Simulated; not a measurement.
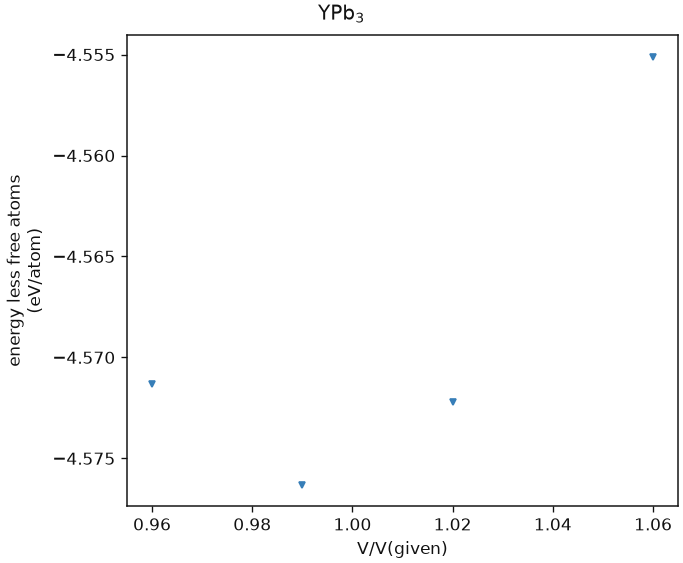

Plotted: energy less free atoms against V/V(given) for YPb₃, space group Pm-3m (No. 221).

The given structure:
```xyz
4
Lattice="4.8230 0.0000 0.0000 0.0000 4.8230 0.0000 0.0000 0.0000 4.8230" Properties=species:S:1:pos:R:3 pbc="T T T"
Y     0.0000    0.0000    0.0000
Pb    0.0000    2.4115    2.4115
Pb    2.4115    0.0000    2.4115
Pb    2.4115    2.4115    0.0000
```

Method: periodic Kohn-Sham DFT of a crystal at fixed atoms, scaled to the stated factor times the given cell; pressure positive in compression, energy less spherical unpolarised free atoms. Level: PBEsol, no spin-orbit coupling.

```csv
setting,value
method,all-electron LAPW
relativity,scalar
k mesh,8×8×8
occupations,Fermi–Dirac
smearing width,0.08 eV
basis error target,0.5 (meV/atom)
nucleus,Gaussian
```

V(given) is 28.05 Å³/atom.

From this curve and the settings, what does the calculation give for the pressure at the same points?

The pressure falls from 1.912 GPa at V/V(given) 0.96 to −3.275 GPa at 1.06, and changes sign near 0.99.

```json
{"V/V(given)": "0.96", "pressure (GPa)": "1.912"}
{"V/V(given)": "0.99", "pressure (GPa)": "0.039"}
{"V/V(given)": "1.02", "pressure (GPa)": "-1.542"}
{"V/V(given)": "1.06", "pressure (GPa)": "-3.275"}
```

Keep in mind: no spin-orbit coupling on heavy atoms.

Time and hardware: 4 timed runs behind this (inputs of 4 atoms) took 53 to 57 s of wall time each, on one thread of Intel Xeon Platinum 8488C (Sapphire Rapids). Launch command: `dft run input.yaml --threads 1 --pin off --max-ram 4096MiB --backend cpu --events-out ev --progress --plain --runs-dir out`. The hosts were shared, so the times are rough. The program was a development build.
